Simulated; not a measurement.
Ti4O (slab)

The calculation's input:

```
crystal:
  lattice:
    - [3.2553359278, 0.0, 0.0]
    - [0.0, 3.2553359278, 0.0]
    - [0.0, 0.0, 21.6793674396]
  atoms:
    - { symbol: Ti, position: [0.5, 0.5, 0.1845072284] }
    - { symbol: Ti, position: [0.0, 0.0, 0.2595863546] }
    - { symbol: Ti, position: [0.5, 0.5, 0.3306110933] }
    - { symbol: Ti, position: [0.0, 0.0, 0.4003515077] }
    - { symbol: O, position: [0.375, 0.375, 0.5530312392], spin: 2.0 }
basis:
  ecutwfc: 420
kpoints:
  mp_grid: { grid: [8, 8, 1] }
hamiltonian:
  xc: pbe
  pseudopotentials: { kind: paw, paw: { folder: soft_1 } }
scf:
  occupations: { method: gaussian, width: 0.1 }
output:
  forces: true
  eigenvalues: true
  populations: true
  write_density: true
  write_potential: true
  elf: true
  volumetric_format: npy
magnetization:
  spin_polarized: true
efield:
  axis: 3
  dipole_correction: true
  ramp_width: 0.04
```

Run with:

```sh
dft run input.yaml --threads 1 --pin off --max-ram 3072MiB --backend cpu --events-out ev --progress --plain --runs-dir out
```

A point of a scan over the structure, not its minimum; not relaxed (largest force 0.8 eV/Å); the SCF solution may not be the lowest one; PAW files of the earlier set (soft_1); spin-polarised.

The calculation used an electronic-structure code, DFT PBE, scalar-relativistic, plane waves, PAW.

Question: What will maps of the valence pseudo-density, electron localisation function and spin density show?

Answer: Ti–Ti (2.75 Å): ρ is about 0.22 e/Å³ halfway; the ELF is about 0.20 at the midpoint (no shared electron pair shows on this line).
Ti–Ti (2.82 Å): ρ is about 0.2 e/Å³ halfway; the ELF is about 0.20 at the midpoint (no localised pair shows between them).
The largest spin moments sit on O: +1.8 μB in one cell of 5 atoms, with smaller moments on other sites: Ti (up to +0.09 μB): a single local moment. The cell of the calculation (5 atoms) carries 2.0 μB of net spin moment.

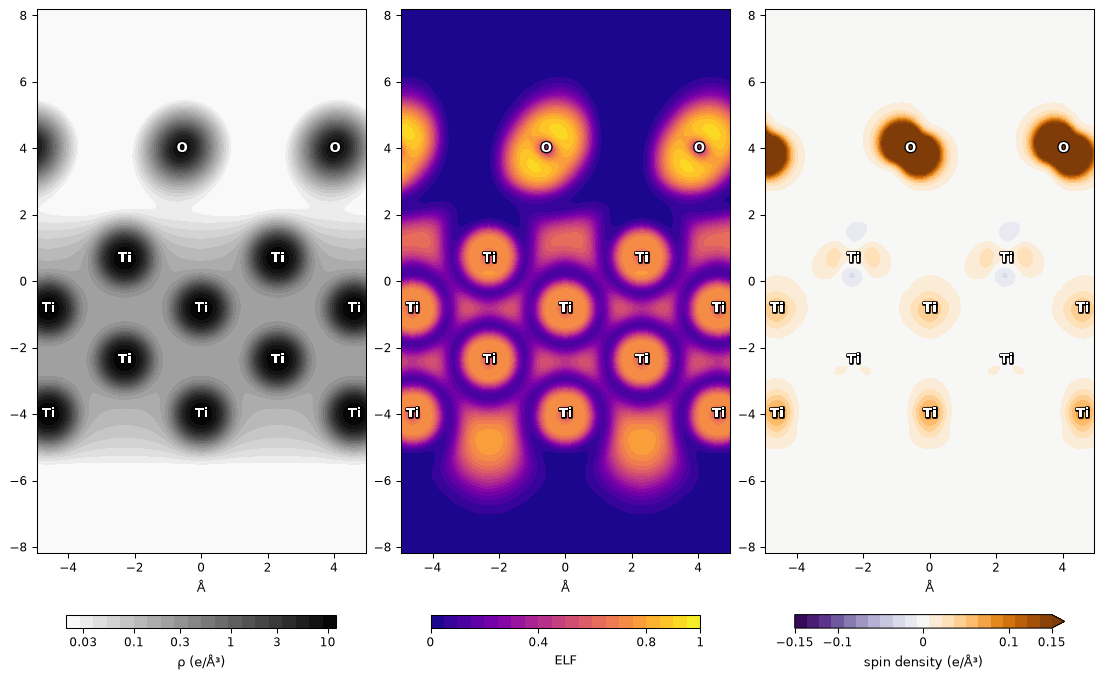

Computed valence pseudo-density, electron localisation function and spin density on the (11̄0) plane of the calculation cell, a cut from vacuum to vacuum, in this order. 

Core electrons are frozen (PAW), and the valence fields are smoothed inside the atomic spheres.

Time and hardware: the PBE single point behind this (5 atoms in its input) took 75 s of wall time on one thread of Arm Neoverse V2, with a peak memory of 0.54 GiB. The host was shared, so the time is rough. The program was a development build.
